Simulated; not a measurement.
# BaTiO3 (P4mm): equation of state

Aim: energy against volume of BaTiO3 in PBEsol, for its equilibrium volume and stiffness.

Program: an electronic-structure code. These are calculated values, not measurements. Logs are shortened: lines on timing, memory, paths and dates and some standing lists are left out, and cuts for length are marked.

## Step 1: Starting point

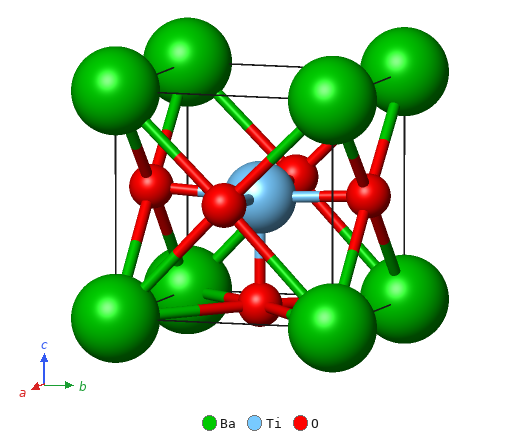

The structure, seen slightly off an axis (barium green, titanium blue, oxygen red).

## Step 2: Equation of state, PBEsol

Potentials or basis: all-electron LAPW, scalar-relativistic.

No new run: the results of the series are fitted here.

Results:

```yaml
Equilibrium_volume: 12.57 Å³/atom
Bulk_modulus_at_fixed_shape_and_positions: 178 GPa
Pressure_derivative_of_the_bulk_modulus: 4.5
```

Energy against volume, from the lowest point:
```tsv
volume (Å³/atom)	energy (meV/atom)
12.085	11.08
12.342	2.31
12.599	0.00
12.856	3.47
13.113	12.11
13.371	25.36
13.628	42.73
```

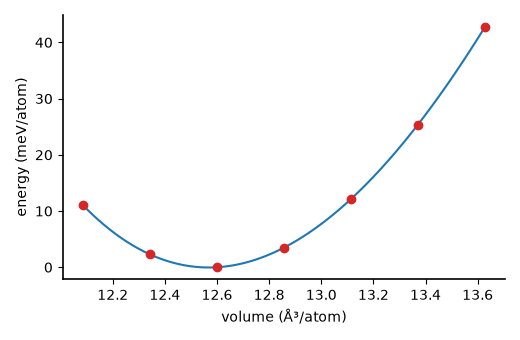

E(V) and its fit.

Caveat: the cell was scaled at fixed shape and fractional positions, which overstates the stiffness of a crystal with free parameters, most of all of layers and chains. Spin-orbit coupling is left out, which matters for the levels of Ba.

Time and hardware: the PBEsol equation of state behind this (5 atoms in its input) took 1.8 min on 4 threads of Intel Xeon 6975P-C (Granite Rapids). The host was shared, so the time is rough. The program was a development build.
